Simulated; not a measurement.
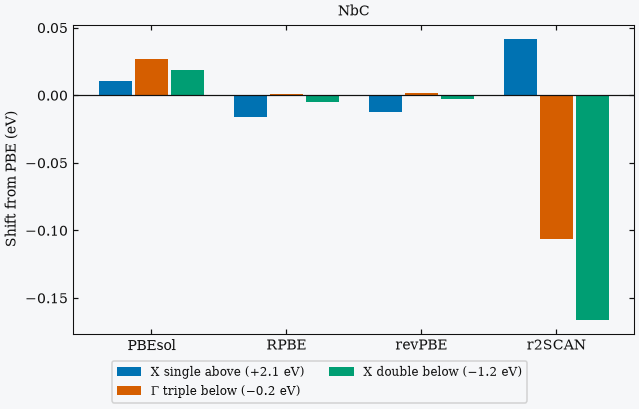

Levels near the Fermi level of rocksalt NbC, space group Fm-3m (No. 225), 2 atoms in the primitive cell (cubic a = 4.469 Å), a metal, by five methods on one cell, as shifts from PBE. Each level is counted from the Fermi level of its run and named by k point, degeneracy (spin aside) and side; the legend gives its PBE energy.

Which method departs most from PBE, and how?

Answer. r2SCAN: it moves X single above by +0.04 eV, Γ triple below by −0.11 eV and X double below by −0.17 eV. At these levels the other methods stay within 0.03 eV of PBE.

```csv
method,X single above (eV),Γ triple below (eV),X double below (eV)
PBE,2.05,−0.16,−1.24
PBEsol,2.06,−0.13,−1.23
RPBE,2.04,−0.16,−1.25
revPBE,2.04,−0.16,−1.25
r2SCAN,2.10,−0.26,−1.41
```

Settings. PBE: all-electron LAPW, 10×10×10 k mesh, Fermi-Dirac smearing of 0.05 eV. PBEsol: all-electron LAPW, 10×10×10 k mesh, Fermi-Dirac smearing of 0.05 eV. RPBE: all-electron LAPW, 10×10×10 k mesh, Fermi-Dirac smearing of 0.05 eV. revPBE: all-electron LAPW, 10×10×10 k mesh, Fermi-Dirac smearing of 0.05 eV. r2SCAN: all-electron LAPW, 10×10×10 k mesh, Fermi-Dirac smearing of 0.05 eV. No run carries moments or holds spin-orbit coupling.

The Fermi levels are those of this mesh and smearing.

Wall times with 2 atoms in the input: r2SCAN single point, 7.4 s; PBEsol band structure, 12 s; PBE band structure, 12 s; RPBE band structure, 12 s; revPBE band structure, 12 s. They ran on one thread of Arm Neoverse V1 or Arm Neoverse V2. The times give a sense of scale, and aren't a controlled comparison. The hosts were shared, so the times are rough. The program was a development build.
